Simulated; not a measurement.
# Single-point calculation of TaN (part 3 of 3)

TaN (P-6m2, 2 atoms in the cell); DFT r2SCAN+U, scalar-relativistic, plane waves, PAW, Ueff = 3 eV on Ta atom 1 d, spin-polarised; cutoff 500 eV, 7×7×7 k-mesh, Gaussian smearing of 0.05 eV, collinear spins. The structure derives from an entry of the Crystallography Open Database. It belongs to a series of runs on one base structure; here: natural orbitals of the symmetric run, filled by rank.

Geometry of the input (Å; fractional positions):
```
2.9380  0.0000  0.0000
-1.4690  2.5444  0.0000
0.0000  0.0000  2.8830
Ta 0.3333  0.6667  0.5000
N  0.0000  0.0000  0.0000
```

**Output, continued**
```
WARN: hamiltonian.hubbard: on 1 of 2 specified blocks the occupation matrix of this SCF's result fails the test of the specified filling. At site 0 ↑ (sites count from 0 in the list of atoms of the cell that this SCF solves) the least filled combination of the orbitals specified full has occupation 0.416, and the fullest combination of the orbitals specified empty has occupation 0.416; the filling counts as kept where the first is at least 0.75 and exceeds the second by more than 0.25. The state of this SCF's result may not hold the specified filling, though these bounds can also misjudge a state that does. This warning does not say which state is lower in energy, or whether the specified filling is a self-consistent state at all; see hamiltonian.hubbard.sites[].starting_ns, Limitations, and scf.initial_density.shell_occupations in the input reference
SCF 1 converged in 32 iterations: F = -10328.411114 eV  dr2 = 1.63e-12
  greatest PAW one-centre occupation: 0.998 electrons in one spin orbital (limit 2), on the Ta atom at site 0 (counted from 0), in its partial waves of l = 0
this state was not tested for a lower state beside it, because the mixer in use, unlike msr1, does not test its closes by its own steps (another_mixer; see scf.mixing.algorithm and scf.lower_state_search)
SCF converged after 32 iterations
Magnetization: 0.0000 μB (9.0000 up, 9.0000 down)
Absolute magnetization: 0.0000 μB (∫|ρ↑−ρ↓|, with the PAW one-centre terms)
Spin contamination: 0.0000 ħ² per cell (⟨S²⟩ above its minimum at these occupations)
Per-site moments (μB) at R_I (Å): [(1.2608117654766234e-6, 0.9182373180157438), (-1.569662501367914e-6, 0.9182373180157438)]
Free energy (F): -10328.411114 eV
Harris-Foulkes:  -10328.411114 eV  (|F-HF|=2.36e-11)
Internal energy: -10328.410666 eV  (E = F + TS)
E sigma→0 (E₀):  -10328.410890 eV
Entropy (-TS):   -0.000448 eV (-0.224 meV/atom)
Fermi energy:    20.405500 eV
--- Per-component energies (eV) ---
  E_band       = -67.265437
  E_kinetic    = 501.551276
  E_local      = -603.599031  (includes V_loc(G=0)·N_el)
  E_nonlocal   = 59.333391
  E_hartree    = 203.814883
  E_xc         = -265.948930
  E_vxc        = -308.650187  (∫ρ·V_xc dr)
  E_hubbard    = 3.363204  (on-site DFT+U / exact-exchange correction)
  E_vhub       = 1.196459  (the Hubbard potential's part of the band-sum identity)
  E_paw        = -8552.117405  (= ΣΔE_a)
  E_vpaw       = -140.527258  (= ΣTr[D̂ρ^β])
  E_aug_tail   = 0.000081  (compensation charges beyond the density's cutoff)
  E_vtau       = 15.800077  (kinetic-family band-sum trace: ∫τ·v_τ [+ j·A + Jᵃ·Aᵃ] dr)
  E_ewald      = -1674.022290
  E_core_change = -0.785845  (= ΣΔE_core)
  E_smearing   = -0.000448  (= −TS)
  E_closure    = -0.000000  (closes the sum)
  Σ components = -10328.411114   (vs F -10328.411114, Δ=0.00e0)
--- Specified on-site occupations, and those of the state reported ---
  electrons in the specified blocks: 2.1000 specified, 3.6866 found
  site 0 (l=d) ↑: largest change of an orbital's occupation 0.5543; electrons 2.0000 specified, 1.8433 found; spectral distance 0.8996
  site 0 (l=d) ↓: largest change of an orbital's occupation 0.4707; electrons 0.1000 specified, 1.8433 found; spectral distance 0.8065
--- Forces (eV/Å), atoms counted from 1 ---
  atom   1  Ta    -0.00000000    -0.00000205     0.00000000
  atom   2  N     -0.00000000    -0.00000033     0.00000000
  max |Σ_I F_I| component: 2.38e-6 eV/Å
--- Stress (GPa, compression-positive) ---
        2.860398       0.000000       0.000000
        0.000000       2.860705       0.000000
        0.000000       0.000000       2.272941
  P = ⅓ Tr σ = 2.6647 GPa (26.647 kbar)
--- Band table (eV; the first three rows and the last of 128) ---
  k-point 0 ↑: bands = ["-50.3330", "-15.9717", "-15.7297", "-15.7297", "1.5495", "15.5646", "15.5646", "15.7837", "17.2000", "22.7058", "24.1122", "24.1122", "25.1203", "25.1203"]
  k-point 1 ↑: bands = ["-50.3229", "-16.1606", "-15.7145", "-15.7145", "1.9603", "14.5010", "15.7395", "15.7396", "18.2760", "22.6541", "22.6542", "23.4263", "25.8105", "25.8105"]
  k-point 2 ↑: bands = ["-50.3000", "-16.5651", "-15.6804", "-15.6804", "2.9769", "12.4201", "16.1563", "16.1563", "20.3859", "21.1247", "21.1248", "25.0636", "25.3761", "25.3761"]
  k-point 63 ↓: bands = ["-50.2112", "-16.6362", "-16.4314", "-15.9301", "3.8192", "12.8727", "13.5915", "15.5930", "18.8548", "24.4157", "24.8328", "25.7122", "27.6839", "31.2003"]
Occupation matrices written to [file]
--- Löwdin populations: 2 sites ---
  site symbol       q [e]    m [muB]
     0     Ta     12.1381     0.0000
     1      N      5.7682    -0.0000
  spilling = 0.005204 (of n_electrons = 18.000000)
--- Occupation matrices: 1 shell (run DFT+U table (all-electron-ortho-atomic); ε = 4.47e-4) ---
  Ta0 d_5D: site group D3h (-6m2)
  Ta0 d_5D up     Tr n = 1.8433  λ = 0.261 0.261 0.416 0.416 0.491  [2× xz 0.50 E''(1.00) | 2× x2-y2 0.50 E'(1.00) | z2 1.00 A1'(1.00)]
  Ta0 d_5D dn     Tr n = 1.8433  λ = 0.261 0.261 0.416 0.416 0.491  [2× xz 0.50 E''(1.00) | 2× x2-y2 0.50 E'(1.00) | z2 1.00 A1'(1.00)]
  specified occupation → Ta0 d_5D up: matrix, ‖Δ‖_F = 0.8996, Tr Δ = +0.1567, displaced = 0.9552, d_λ = 0.8996; orbital distance = 0.7071
  specified occupation → Ta0 d_5D dn: matrix, ‖Δ‖_F = 0.8065, Tr Δ = -1.7433, displaced = 0.8717, d_λ = 0.8065; orbital distance = 0.0000
  Tr n, λ and their labels are of the run-group-symmetrised matrices; stabiliser: 24 of 24 elements of G0×{1,Θ} (closed), max defect 2.4e-5 at τ = 9.5e-5
```

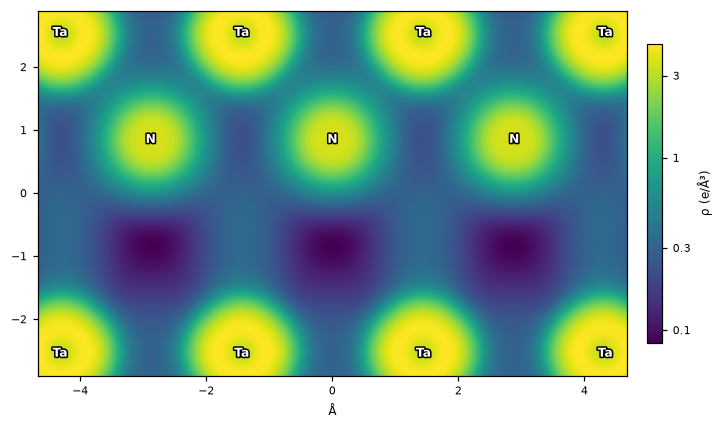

*Valence pseudo-density on the (110) plane of the conventional cell.*

The plane passes through Ta and N nuclei. Ta–N (2.23 Å): the density is about 0.53 e/Å³ at the midpoint. Ta–Ta (2.88 Å): ρ at the midpoint is about 0.29 e/Å³. Away from the nuclei the density in this plane falls to 0.08 e/Å³ at its lowest. The plotted fields are those of the smooth pseudo-waves, so they aren't physical inside the PAW spheres.

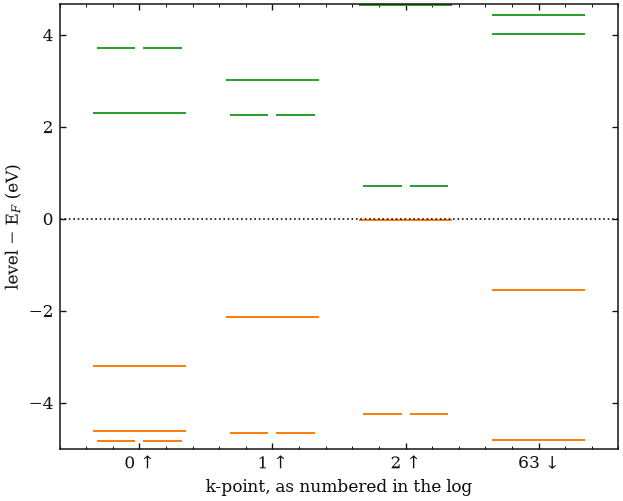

*Kohn–Sham levels near the Fermi level (dotted) at the few k-points that the log prints; levels within 0.02 eV of each other stand side by side.*

The system is metallic on the full mesh.

**Summary**

| quantity | value |
| --- | --- |
| outcome | converged |
| space group (tolerance 0.01 Å) | P-6m2 (187) |
| electrons treated | 18 |
| free energy | −10328.4111 eV |
| Fermi energy | 20.405 eV |
| gap on the k-point mesh | none (metallic) |
| net moment of the cell | 0.00 μB |
| integrated absolute moment | 0.00 μB |
| pressure | 2.66 GPa |
| largest force (length of the vector) | under 0.001 eV/Å |
| hardware | 2 threads of Arm Neoverse V2, 24 GiB of memory available, shared host |
| wall time | 22 s (CPU time 44 s) |
| peak memory | 0.4 GiB |

**Notes**

The program warns: starting moments were lost or changed; the typed occupations were not kept; no lower state was ruled out; the occupation matrices lower the symmetry. Spin–orbit coupling is left out, which matters for Ta.
